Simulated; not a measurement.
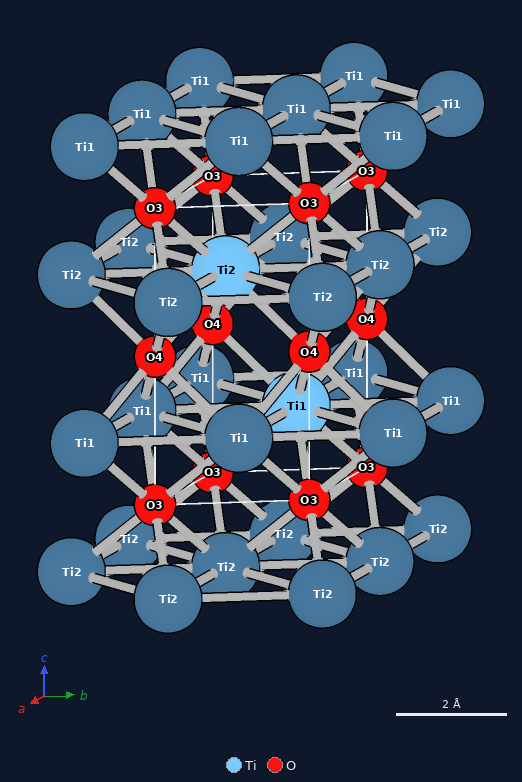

**Figure 1.** The structure as given in the input (ball-and-stick view of the cell of the calculation, seen slightly off an axis; neighbours outside the cell are drawn fainter; atoms are numbered from 1 in the order of the input). An atom can appear more than once, as a periodic image. Near neighbours in the periodic cell (some may lie outside the picture): Ti has 6 O at 2.16 Å and 6 Ti at 2.85 Å; O has 6 Ti at 2.16 Å.

# What a change does: single-point calculation on TiO

System: TiO (P6₃/mmc, 4 atoms in the cell).
Method of run 1: DFT r2SCAN, scalar-relativistic, plane waves, PAW, spin-polarised.

The structure derives from a Materials Project entry. Text and figures count atoms from 1; the logs count them from 0 in places.

Input file, run 1:
```yaml
crystal:
  lattice:
    - [2.8516080131, 0.0, 0.0]
    - [-1.4258040066, 2.469564981, 0.0]
    - [0.0, 0.0, 5.567503]
  atoms:
    - { symbol: Ti, position: [0.33333333, 0.66666667, 0.25], spin: 1.0 }
    - { symbol: Ti, position: [0.66666667, 0.33333333, 0.75], spin: 1.0 }
    - { symbol: O, position: [0.0, 0.0, 0.0] }
    - { symbol: O, position: [0.0, 0.0, 0.5] }
basis:
  ecutwfc: 500
kpoints:
  mp_grid: { grid: [6, 6, 4] }
hamiltonian:
  xc: r2scan
scf:
  occupations: { method: gaussian, width: 0.1 }
output:
  forces: true
  stress: true
  eigenvalues: true
  populations: true
magnetization:
  spin_polarized: true
```

Launched with:
```bash
dft run input.yaml --threads 1 --pin off --max-ram 2560MiB --backend cpu --events-out ev --progress --plain --runs-dir out
```

Hardware: 1 thread of Oxide Virtual Turin-like (Zen 5), 32 GiB of memory available, shared host.

Output, shortened to warnings, some set-up lines, iterations and results (run 1):
```
WARN: the starting moments were not kept: the SCF closed with an absolute magnetisation of 6.2e-6 μB, where they sum to 2 μB in size (2 sites). That is at most 0.1 of that sum. Measured as dr2_m measures the in/out step, that magnetisation stands 6.8e-12 eV from none, at or under the dr2_threshold of 1.0e-7 eV: it is no larger than a step whose dr2_m would equal this threshold. The system may …
Basis set: ecut = 500 eV, 1005 PW (Γ), exchange–correlation on 96×96×180 points (64 copies of the dense FFT grid, shifted against one another)
Symmetry: 24 space group operations
k-points: 21 of 144
Initial density: superposition of atomic densities (chi_scale 0.1, normalization cell, long waves kept (reshape's long-wave potential 0.00 eV rms))
[...]
SCF iter   1: F=—  HF=-6148.952411 eV  |F-HF|=—  |Δ(HF+E_count)|=         —  Δρ=5.81e-2 (↑4.68e-2 ↓5.81e-2)  dr2=2.26e0  dr2_τ=4.12e-2  dr2_m=3.46e-1  M=0.687 μB ∫|m|=0.910 …
SCF iter   2: F=—  HF=-6150.360018 eV  |F-HF|=—  |Δ(HF+E_count)|=    1.41e0  Δρ=3.73e-2 (↑2.92e-2 ↓3.73e-2)  dr2=6.75e-1  dr2_τ=1.23e-2  dr2_m=1.95e-1  M=0.464 μB ∫|m|=0.672 …
SCF iter   3: F=—  HF=-6151.140989 eV  |F-HF|=—  |Δ(HF+E_count)|=   7.81e-1  Δρ=1.76e-2 (↑1.55e-2 ↓1.76e-2)  dr2=1.42e-1  dr2_τ=2.85e-3  dr2_m=4.94e-2  M=0.247 μB ∫|m|=0.402 …
SCF iter   4: F=—  HF=-6151.479640 eV  |F-HF|=—  |Δ(HF+E_count)|=         —  Δρ=7.00e-3 (↑7.00e-3 ↓5.34e-3)  dr2=1.69e-2  dr2_τ=6.28e-4  dr2_m=6.06e-3  M=0.010 μB ∫|m|=0.078 …
SCF iter   5: F=—  HF=-6151.482832 eV  |F-HF|=—  |Δ(HF+E_count)|=   3.19e-3  Δρ=4.44e-3 (↑4.44e-3 ↓4.35e-3)  dr2=6.14e-3  dr2_τ=1.97e-4  dr2_m=3.59e-3  M=0.007 μB ∫|m|=0.062 …
[... 6 lines ...]
SCF iter  12: F=—  HF=-6151.486924 eV  |F-HF|=—  |Δ(HF+E_count)|=   4.26e-7  Δρ=5.61e-6 (↑5.51e-6 ↓5.61e-6)  dr2=4.34e-9  dr2_τ=3.30e-10  dr2_m=7.81e-9  M=0.000 μB ∫|m|=0.000 …
SCF iter  13: F=—  HF=-6151.486924 eV  |F-HF|=—  |Δ(HF+E_count)|=   2.00e-7  Δρ=1.68e-6 (↑1.30e-6 ↓1.68e-6)  dr2=2.59e-10  dr2_τ=2.00e-11  dr2_m=6.74e-10  M=0.000 μB …
SCF iter  14: F=—  HF=-6151.486924 eV  |F-HF|=—  |Δ(HF+E_count)|=   1.25e-9  Δρ=9.29e-7 (↑7.18e-7 ↓9.29e-7)  dr2=4.18e-11  dr2_τ=6.53e-12  dr2_m=2.25e-10  M=0.000 μB …
SCF iter  15: F=-6151.486924 eV  HF=-6151.486924 eV  |F-HF|=8.64e-11  |Δ(HF+E_count)|=  4.04e-10  Δρ=1.76e-7 (↑1.76e-7 ↓1.70e-7)  dr2=8.26e-13  dr2_τ=2.82e-13  dr2_m=1.04e-11 …
SCF 1 converged in 15 iterations: F = -6151.486924 eV  dr2 = 8.26e-13
WARN: the starting moments were not kept: the SCF closed with an absolute magnetisation of 6.2e-6 μB, where they sum to 2 μB in size (2 sites). That is at most 0.1 of that sum. Measured as dr2_m measures the in/out step, that magnetisation stands 6.8e-12 eV from none, at or under the dr2_threshold …
this state was not tested for a lower state beside it, because the mixer in use, unlike msr1, does not test its closes by its own steps (another_mixer; see scf.mixing.algorithm and scf.lower_state_search)
SCF converged after 15 iterations
Magnetization: 0.0000 μB (18.0000 up, 18.0000 down)
Absolute magnetization: 0.0000 μB (∫|ρ↑−ρ↓|, with the PAW one-centre terms)
Spin contamination: 0.0000 ħ² per cell (⟨S²⟩ above its minimum at these occupations)
Per-site moments (μB) at R_I (Å): [(-2.3836747010922682e-7, 0.8893058206742499), (-2.3836747008011867e-7, 0.8893058206742499), (-4.3600124956458967e-7, 0.8893058206742499), (-4.36001249553049e-7, 0.8893058206742499)]
Free energy (F): -6151.486924 eV
Harris-Foulkes:  -6151.486924 eV  (|F-HF|=8.64e-11)
Internal energy: -6151.483700 eV  (E = F + TS)
E sigma→0 (E₀):  -6151.485312 eV
Entropy (-TS):   -0.003225 eV (-0.806 meV/atom)
Fermi energy:    16.901641 eV
--- Per-component energies (eV) ---
  E_band       = -237.411233
[...]
```

For run 2 the input was changed thus:
```diff
-    - { symbol: Ti, position: [0.33333333, 0.66666667, 0.25], spin: 1.0 }
-    - { symbol: Ti, position: [0.66666667, 0.33333333, 0.75], spin: 1.0 }
+    - { symbol: Ti, position: [0.33333333, 0.66666667, 0.25] }
+    - { symbol: Ti, position: [0.66666667, 0.33333333, 0.75] }
-  mp_grid: { grid: [6, 6, 4] }
+  mp_grid: { grid: [18, 18, 8] }
-magnetization:
-  spin_polarized: true
```

How does run 2 compare with run 1?

With the same functional and potentials, run 2 lies 0.7 meV per atom lower (other lines of the input change too). The SCF takes 8 iterations against 15. The irreducible k-points go from 21 to 185. On the same kind of shared host run 2 took about 2 times as long. The two runs start from different initial densities, which also moves the count.

Output, shortened to warnings, some set-up lines, iterations and results (run 2):
```
Basis set: ecut = 500 eV, 1005 PW (Γ), exchange–correlation on 96×96×180 points (64 copies of the dense FFT grid, shifted against one another)
Symmetry: 24 space group operations
k-points: 185 of 2592
Initial density: superposition of atomic densities (neutral atoms: chi_scale 0, normalization atom), corrected by the library's trained network
[...]
SCF iter   1: F=—  HF=-6151.233279 eV  |F-HF|=—  |Δ(HF+E_count)|=         —  Δρ=2.38e-2  dr2=1.66e-1  dr2_τ=1.96e-1  ethr=1.77e-3  ⟨swp⟩=4.7  Hψ=17449  notcnv=0
SCF iter   2: F=—  HF=-6151.480099 eV  |F-HF|=—  |Δ(HF+E_count)|=   2.47e-1  Δρ=1.10e-2  dr2=2.08e-2  dr2_τ=3.20e-3  ethr=4.60e-4  ⟨swp⟩=2.0  Hψ=8164  notcnv=0
SCF iter   3: F=—  HF=-6151.487072 eV  |F-HF|=—  |Δ(HF+E_count)|=   6.97e-3  Δρ=4.60e-3  dr2=2.95e-3  dr2_τ=3.99e-4  ethr=5.77e-5  ⟨swp⟩=2.2  Hψ=5458  notcnv=0
SCF iter   4: F=—  HF=-6151.489526 eV  |F-HF|=—  |Δ(HF+E_count)|=   2.45e-3  Δρ=1.16e-3  dr2=4.04e-4  dr2_τ=3.72e-5  ethr=8.19e-6  ⟨swp⟩=2.0  Hψ=5580  notcnv=0
SCF iter   5: F=—  HF=-6151.489569 eV  |F-HF|=—  |Δ(HF+E_count)|=   4.34e-5  Δρ=2.81e-4  dr2=2.46e-5  dr2_τ=3.46e-6  ethr=1.12e-6  ⟨swp⟩=2.0  Hψ=5920  notcnv=0
SCF iter   6: F=—  HF=-6151.489577 eV  |F-HF|=—  |Δ(HF+E_count)|=   7.97e-6  Δρ=1.11e-4  dr2=4.74e-6  dr2_τ=1.74e-7  ethr=6.84e-8  ⟨swp⟩=2.0  Hψ=5584  notcnv=0
SCF iter   7: F=—  HF=-6151.489577 eV  |F-HF|=—  |Δ(HF+E_count)|=   3.29e-7  Δρ=1.99e-5  dr2=1.66e-7  dr2_τ=4.39e-9  ethr=1.32e-8  ⟨swp⟩=2.0  Hψ=5536  notcnv=0
SCF iter   8: F=-6151.489577 eV  HF=-6151.489577 eV  |F-HF|=7.02e-9  |Δ(HF+E_count)|=   2.26e-8  Δρ=5.83e-6  dr2=1.51e-8  dr2_τ=6.74e-10  ethr=2.78e-10  ⟨swp⟩=4.6  Hψ=14021  …
SCF 1 converged in 8 iterations: F = -6151.489577 eV  dr2 = 1.51e-8
SCF converged after 8 iterations
Free energy (F): -6151.489577 eV
Harris-Foulkes:  -6151.489577 eV  (|F-HF|=7.02e-9)
Internal energy: -6151.487950 eV  (E = F + TS)
E sigma→0 (E₀):  -6151.488763 eV
Entropy (-TS):   -0.001627 eV (-0.407 meV/atom)
Fermi energy:    16.907703 eV
--- Per-component energies (eV) ---
  E_band       = -237.451060
  E_kinetic    = 905.608539
  E_local      = -1813.576449  (includes V_loc(G=0)·N_el)
  E_nonlocal   = 110.608010
  E_hartree    = 722.504877
  E_xc         = -336.096490
  E_vxc        = -481.085322  (∫ρ·V_xc dr)
  E_paw        = -2434.551470  (= ΣΔE_a)
  E_vpaw       = -435.490725  (= ΣTr[D̂ρ^β])
  E_aug_tail   = 0.002231  (compensation charges beyond the density's cutoff)
  E_vtau       = 31.472488  (kinetic-family band-sum trace: ∫τ·v_τ [+ j·A + Jᵃ·Aᵃ] dr)
  E_ewald      = -3305.416402
  E_core_change = -0.570796  (= ΣΔE_core)
  E_smearing   = -0.001627  (= −TS)
  E_closure    = -0.000000  (closes the sum)
  Σ components = -6151.489577   (vs F -6151.489577, Δ=0.00e0)
--- Forces (eV/Å), atoms counted from 1 ---
  atom   1  Ti    -0.00000000    -0.00000000     0.00000000
  atom   2  Ti     0.00000000     0.00000000     0.00000000
  atom   3  O      0.00000000     0.00000000     0.00000000
  atom   4  O      0.00000000     0.00000000     0.00000000
  max |Σ_I F_I| component: 9.25e-17 eV/Å
--- Stress (GPa, compression-positive) ---
       -5.742472       0.000000       0.000000
        0.000000      -5.742472       0.000000
        0.000000       0.000000      -4.505560
  P = ⅓ Tr σ = -5.3302 GPa (-53.302 kbar)
--- Löwdin populations: 4 sites ---
  site symbol       q [e]
     0     Ti     11.1756
     1     Ti     11.1756
     2      O      6.7312
     3      O      6.7312
  spilling = 0.005180 (of n_electrons = 36.000000)
```

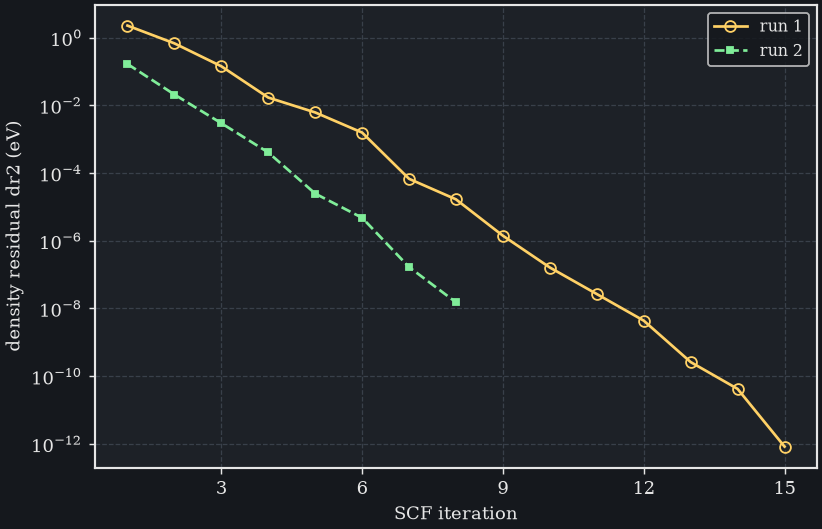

**Figure 2.** Convergence of the two runs: density residual dr2 against the SCF iteration. Run 1 takes 15 iterations in all, and run 2 takes 8.

The two runs side by side:

```csv
quantity,run 1,run 2
outcome,converged,converged
free energy per atom (eV),−1537.8717,−1537.8724
"energy per atom, smearing taken to zero (eV)",−1537.8713,−1537.8722
gap on the mesh (eV),0.00,0.00
net moment of the cell (μB),0.00,–
absolute moment of the cell (μB),0.00,–
pressure (GPa),−5.31,−5.33
largest force (eV/Å),0.000,0.000
SCF iterations,15,8
irreducible k-points,21,185
plane waves at Γ,1005,1005
wall time (shared host),10 s,20 s
```

For both runs: The cell is under a tension of 5.3 GPa at this level, so it is not at its volume of zero pressure. For run 1: The electronic state found may not be the lowest one. Warnings: starting moments were lost or changed; no lower state was ruled out.
